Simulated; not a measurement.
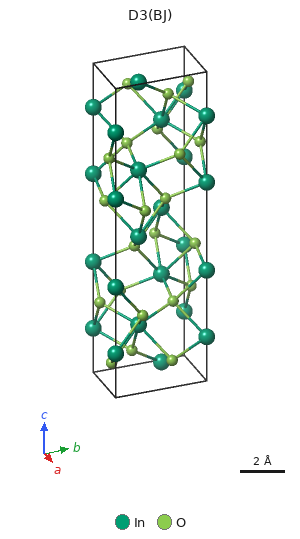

Solid In2O3 (set up in R-3c), relaxed (cell and atoms) with several dispersion corrections. The picture shows the result with D3(BJ). Style: ball-and-stick. Shown: the conventional cell (3 times the calculation's cell), slightly off an axis. Lengths and directions refer to the drawn axes.

Computed with an electronic-structure code: PBE, built-in PAW. Set-up: plane-wave cutoff 420 eV; k-point mesh 6 × 6 × 6; occupations fermi-dirac; smearing width 0.05 eV; no spin polarisation; cell and atoms relaxed; force threshold 0.01 eV/Å.

```tsv
dispersion correction	volume (Å³/atom)	a (Å)	c (Å)
D3(BJ)	13.006	5.550	14.625
D3(BJ)-ATM	?	?	?
D4	12.968	5.546	14.604
none	13.241	5.575	14.757
```

**One row is withheld. What does the calculation give there?**

With D3(BJ)-ATM the volume falls between D3(BJ) (13.006) and none (13.241). The calculation gives 13.034 Å³/atom (a = 5.553 Å, c = 14.640 Å). In order of volume: D4 < D3(BJ) < D3(BJ)-ATM < none; the spread is 2.1 %.

Each member starts from this one structure; whether another phase lies lower wasn't checked.

Cost: 4 timed runs behind this (inputs of 10 atoms) needed 34 to 41 s of wall time each, on 4 threads of Arm Neoverse V1. Among them: PBE+D3(BJ) cell relaxation, 34 s; PBE cell relaxation, 35 s; PBE+D4 cell relaxation, 41 s. This isn't a like-for-like benchmark. The hosts were shared, so the times are rough. The program was a development build.
